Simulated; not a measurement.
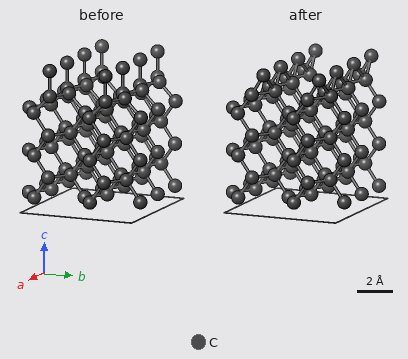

The structure of a slab of composition C (cut from the Fd-3m phase) before (left) and after (right) a constrained relaxation, at one scale.

A ball-and-stick model of the 3 × 2 repeat of the cell, outlined in the plane, without the vacuum, seen slightly off an axis.

Case: C put at a top C site. The slab is the (1 1 0) face of C with C on it. 6 atoms are held fixed.

Level of theory: DFT PBEsol, scalar-relativistic, plane waves, PAW. Settings: plane-wave cutoff 420 eV; k-point mesh 11 × 8 × 1; occupations gaussian; smearing width 0.05 eV; collinear spin; dipole correction; atoms relaxed in a fixed cell; force threshold 0.03 eV/Å; at most 70 steps.

Describe what moved and what it gained.

The largest move is that of a C atom, 0.65 Å at 72° to the normal (−c side). The cell stays as it was. Among the contacts that change: C–C 2.085 → 1.727 Å, C–C 1.428 → 1.572 Å, C–C 1.520 → 1.426 Å, C–C 1.588 → 1.554 Å. Among the angles between lasting bonds that change: C–C–C 135.7° → 174.5°, C–C–C 90.0° → 70.1°, C–C–C 123.3° → 106.1°. After 8 accepted moves (9 points after the start) the energy has fallen by 0.939 eV per cell of the calculation. The largest force component left free by the constraints goes from 4.1 to 0.0036 eV/Å. The line search rejected the trial step at point 5 of the run, counted from 0. The program noted that the starting moments weren't kept. The run took 14 min on 1 thread of Arm Neoverse V2, on a shared host, peak memory 0.7 GiB.

Limits of the set-up: the periodic images lie only 2.5 Å apart, so the values are limited by the cell's size.
